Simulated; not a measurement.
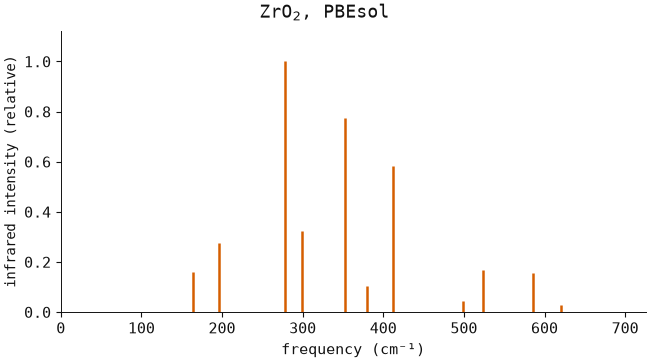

Plotted: infrared spectrum of the zone-centre phonons for ZrO₂, space group Pnma (No. 62). The spectrum is scaled to its strongest line. These are zero-field (TO) frequencies; inactive modes don't show.

Starting cell:
```
Zr O
1.0
     5.55219    0.00000    0.00000
     0.00000    3.31943    0.00000
     0.00000    0.00000    6.47240
Zr O
4 8
Cartesian
  4.1819 0.8299 0.7181
  1.3703 2.4896 5.7543
  1.4058 0.8299 2.5181
  4.1464 2.4896 3.9543
  5.4179 2.4896 2.1935
  0.1343 0.8299 4.2789
  2.6418 2.4896 1.0427
  2.9104 0.8299 5.4297
  4.7746 2.4896 5.9894
  0.7776 0.8299 0.4830
  1.9985 2.4896 3.7192
  3.5537 0.8299 2.7532
```

Calculation: perturbation theory at the zone centre of a relaxed insulator, optical modes (intensities summed over a level), dielectric tensors and Born charges, a negative frequency is imaginary, spin-unpolarised plane waves. Level: PBEsol.

periodic directions 3; potentials PAW; wave cutoff 420 eV; k mesh 4×6×4.

Q: Which are the strongest infrared lines?

A: The strongest infrared line is at 277.9 cm⁻¹, followed by 352.7 (77 % of it), 411.9 (58 % of it) and 299.2 (32 % of it).

Note: empty bands loosely converged; reference bands not vouched for.

Run time: the PBEsol phonon run behind this took 31 s on one NVIDIA H100 GPU, with 2 threads of AMD EPYC 7R13 (Zen 3). The host was shared with other jobs. The program was a development build.
